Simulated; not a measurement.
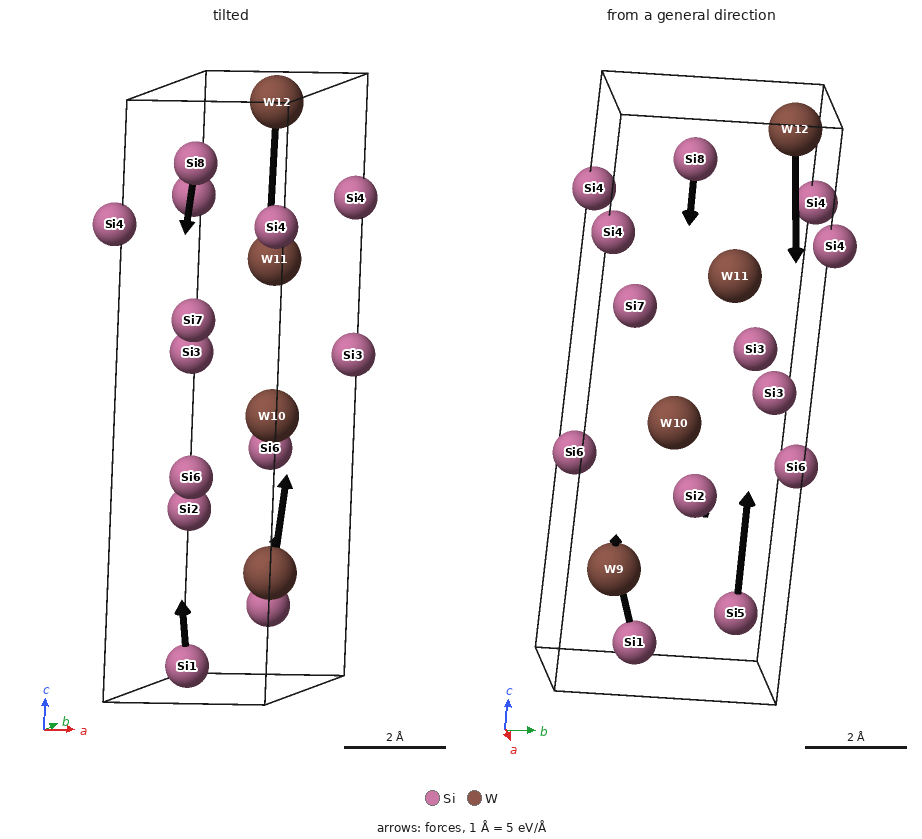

Structure drawing (spheres-only), viewed slightly off an axis and from a general direction. Atoms at the boundary of the cell (the run's own, in a reduced setting) (the box) are drawn once for each face, edge or corner they touch. The arrows are the computed forces on the atoms.

System: Si₂W. Electronic-structure method: unnamed code, DFT PBE, scalar-relativistic, plane waves, PAW. Parameters: a kinetic-energy cutoff of 420 eV, k-points about 0.14 Å⁻¹ apart, Gaussian smearing of 0.15 eV, no spin polarisation.

Is this an equilibrium geometry?

No. The atoms still feel forces of up to about 12 eV/Å, far above a usual threshold of 0.01 to 0.03 eV/Å.

The structure was taken from a structure as deposited in the Crystallography Open Database. The cell was then strained or its atoms displaced on purpose. A calculation with the program used it as input.

Time and hardware: the PBE single point behind this (12 atoms in its input) took 2 min (wall time) on 2 threads of virtual AMD Turin (Zen 5), with a peak memory of 2 GiB. The host was shared, so the time is rough. The program was a development build.
